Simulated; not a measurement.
HfH2: several calculations on one system

Part 1: Relaxation

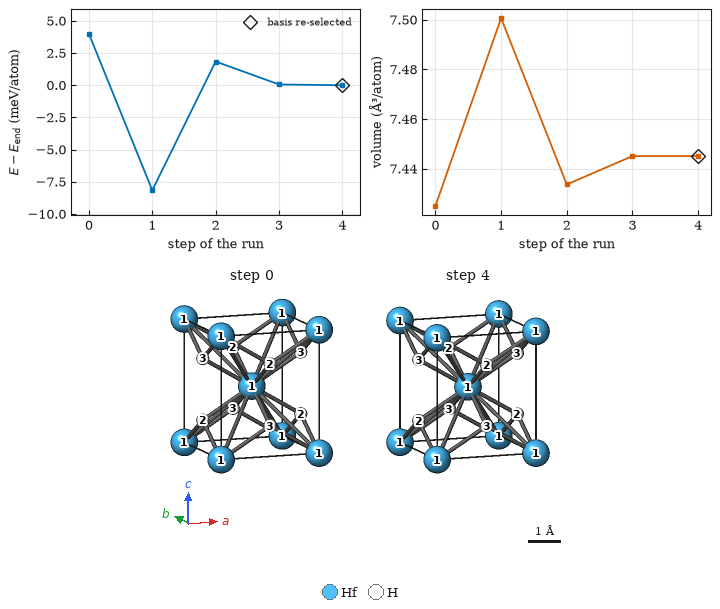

First and last geometry of a relaxation of solid HfH$_{2}$ (set up in I4/mmm), with the history of the run. A ball-and-stick model of the conventional cell (2 times the calculation's cell), seen slightly off an axis. Lengths and directions refer to the drawn axes.

Case: relaxed at 25 GPa.

All numbers below come from DFT PBEsol, scalar-relativistic, plane waves, PAW.

The input:
```yaml
crystal:
  lattice:
    - [-1.6695988124, 1.6695988124, 1.997722174]
    - [1.6695988124, -1.6695988124, 1.997722174]
    - [1.6695988124, 1.6695988124, -1.997722174]
  atoms:
    - { symbol: Hf, position: [0.0, 0.0, 0.0] }
    - { symbol: H, position: [0.75, 0.25, 0.5] }
    - { symbol: H, position: [0.25, 0.75, 0.5] }
basis:
  ecutwfc: 420
kpoints:
  mp_grid: { grid: [16, 16, 16] }
hamiltonian:
  xc: pbesol
scf:
  occupations: { method: gaussian, width: 0.1 }
output:
  forces: true
  stress: true
  eigenvalues: true
relax:
  adjacent_minimum: "off"
  f_tol: 0.008
  max_steps: 50
  cell: { stress_tol: 0.08, p_target: 25.0 }
```

Launched with:
```bash
dft run input.yaml --threads 1 --pin off --max-ram 2560MiB --backend cpu --events-out ev --progress --plain --runs-dir out
```

What do the curves and the structures tell?

Answer. It converged. The atoms keep their places relative to the cell (all moves are under 0.005 Å). Cell: a = b 3.339 → 3.366 Å (+0.8 %), c 3.995 → 3.943 Å (−1.3 %). Volume +0.3 %. Some distances before and after: Hf1–Hf1 3.339 → 3.366 Å, Hf1–H2 1.946 → 1.950 Å. The space group stays I4/mmm (No. 139). Over 3 accepted moves (4 points after the start) the energy falls by 4.0 meV per atom. With the target pressure of 25 GPa, the enthalpy E + pV changes by −0.9 meV per atom. All forces vanish by symmetry, so only the cell relaxes. The pressure goes from 26.22 to 25.00 GPa. The SCF was repeated once at an unchanged geometry on a basis and grid sized afresh for the cell, which shifted the energy by 0.1 meV per atom at most. The run took 58 s on 1 thread of Arm Neoverse V1, with other jobs on the host, peak memory 0.42 GiB.

Part 2: Relaxation

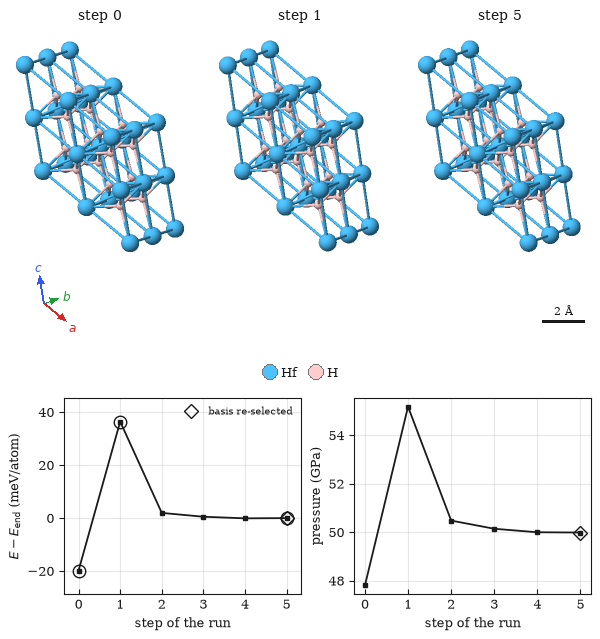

Frames of a relaxation of a crystal of HfH2 (set up in I4/mmm), marked on the history of the run. A ball-and-stick model of the cell of the calculation, repeated 2 × 2 × 2 with one cell outlined, seen slightly off an axis.

Case: relaxed at 50 GPa.

Theory: DFT PBEsol, scalar-relativistic, plane waves, PAW.

Input file:
```yaml
crystal:
  lattice:
    - [-1.6387177508, 1.6387177508, 1.9194671174]
    - [1.6387177508, -1.6387177508, 1.9194671174]
    - [1.6387177508, 1.6387177508, -1.9194671174]
  atoms:
    - { symbol: Hf, position: [0.0, 0.0, 0.0] }
    - { symbol: H, position: [0.75, 0.25, 0.5] }
    - { symbol: H, position: [0.25, 0.75, 0.5] }
basis:
  ecutwfc: 420
kpoints:
  mp_grid: { grid: [18, 18, 18] }
hamiltonian:
  xc: pbesol
scf:
  occupations: { method: gaussian, width: 0.1 }
output:
  forces: true
  stress: true
  eigenvalues: true
relax:
  adjacent_minimum: "off"
  f_tol: 0.008
  max_steps: 50
  cell: { stress_tol: 0.08, p_target: 50.0 }
```

Run as
```bash
dft run input.yaml --threads 1 --pin off --max-ram 2560MiB --backend cpu --events-out ev --progress --plain --runs-dir out
```

> Describe the path.

The atoms keep their places relative to the cell (all moves are under 0.005 Å). Cell: a = b = c 3.009 → 2.992 Å (−0.6 %), α 114.0° → 113.0°, β 114.0° → 113.0°, γ 100.7° → 102.7°. Volume −1.0 %. Near-neighbour distances that change, for instance: Hf1–Hf1 3.277 → 3.304 Å, Hf1–Hf1 (another image) 3.009 → 2.992 Å. The space group stays I4/mmm (No. 139). After 4 accepted moves (5 points after the start) the energy has risen by 19.8 meV per atom. With the target pressure of 50 GPa, the enthalpy E + pV changes by −2.4 meV per atom. All forces vanish by symmetry, so only the cell relaxes. Pressure: 47.81 GPa at the start and 49.99 GPa at the end. The SCF was repeated once at an unchanged geometry on a basis and grid sized afresh for the cell, which shifted the energy by 0.1 meV per atom at most. Energy changes below include the shifts from bases selected anew. From step 0 to 1: volume −2.7 %, energy +56.2 meV per atom. From step 1 to 5: volume +1.7 %, energy −36.5 meV per atom.

| step | E − E(0), meV/atom | pressure, GPa | volume, Å³/atom | note |
| --- | --- | --- | --- | --- |
| 0 | 0.00 | 47.81 | 6.873 |  |
| 1 | 56.24 | 55.18 | 6.690 |  |
| 2 | 21.75 | 50.48 | 6.795 |  |
| 3 | 20.31 | 50.15 | 6.800 |  |
| 4 | 19.70 | 50.00 | 6.802 |  |
| 5 | 19.78 | 49.99 | 6.802 | same geometry, new basis |

Part 3: A change

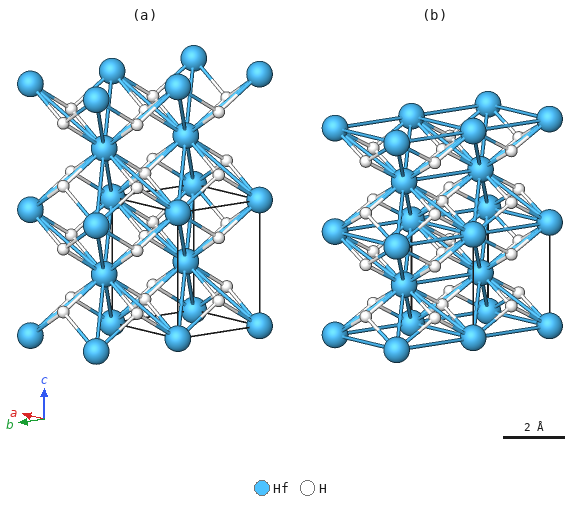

Left: crystalline HfH2 (set up in I4/mmm). Right: the same structure after one change, at the same scale. Style: ball-and-stick. Shown: the conventional cell (2 times the calculation's cell), repeated 1 × 2 × 2 with one cell outlined, from a free direction. Lengths and directions refer to the drawn axes.

Level of theory: DFT PBEsol, scalar-relativistic, plane waves, PAW. (plane-wave cutoff 420 eV; occupations gaussian; smearing width 0.1 eV; no spin polarisation) The k-mesh is chosen for each cell (16×16×16, 18×18×18).

The crystal is put under a hydrostatic pressure of 90 GPa. Cell and atoms are relaxed at that pressure.

How do the computed properties respond?

Answer. It costs 518 meV per atom. (The two runs use different k-meshes.) The pressure goes from 0.0 to 90.0 GPa. The drawn cell changes as follows: a = b 3.464 → 3.244 Å (−6.4 %), c 4.238 → 3.482 Å (−17.8 %); the volume changes by −28.0 %. No atom moves by more than 0.005 Å relative to the cell. Some distances before and after: Hf–Hf 3.239 → 2.879 Å, Hf–Hf 3.464 → 3.244 Å, H–Hf 2.030 → 1.841 Å. The space group stays I4/mmm (No. 139).

Part 4: Series

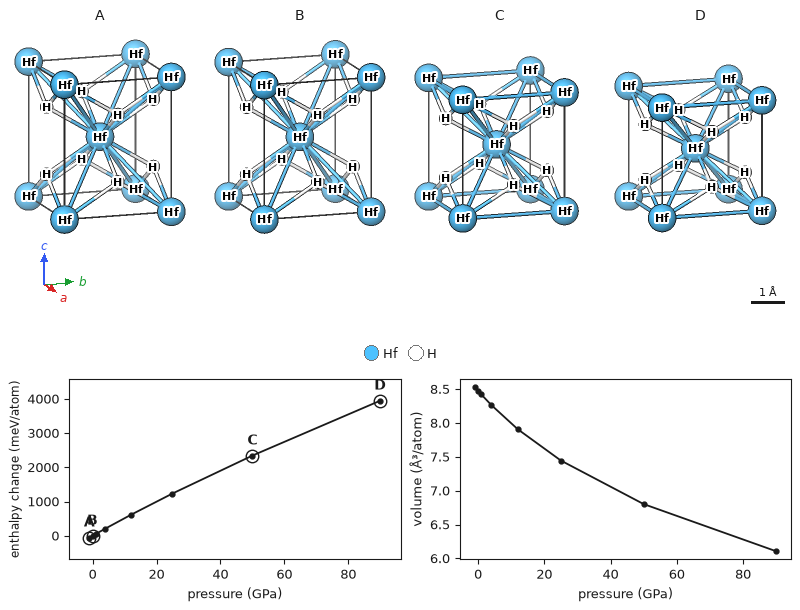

Members of a series of calculations on crystalline HfH$_{2}$ (set up in I4/mmm), marked on the first curve. A ball-and-stick model of the conventional cell (2 times the calculation's cell), seen slightly off an axis. Lengths and directions refer to the drawn axes.

These are results of an electronic-structure code, DFT PBEsol, scalar-relativistic, plane waves, PAW, not measurements. Settings: plane-wave cutoff 420 eV; occupations gaussian; smearing width 0.1 eV; no spin polarisation. The k-mesh is chosen for each cell (16×16×16, 18×18×18).

### Describe the series.

The structure is relaxed at several pressures. A (pressure −1.0 GPa): enthalpy change −53.1 meV/atom, volume 8.53 Å³ per atom. B (pressure 0.0 GPa): enthalpy change 0.0 meV/atom, volume 8.48 Å³ per atom. C (pressure 50.0 GPa): enthalpy change 2342 meV/atom, volume 6.80 Å³ per atom. D (pressure 90.0 GPa): enthalpy change 3947 meV/atom, volume 6.11 Å³ per atom. The rest compares A with D. Cell: a = b 3.470 → 3.244 Å (−6.5 %), c 4.251 → 3.482 Å (−18.1 %). Volume −28.4 %. Some distances before and after: Hf–Hf 3.246 → 2.879 Å, Hf–Hf 3.470 → 3.244 Å, H–Hf 2.035 → 1.841 Å.
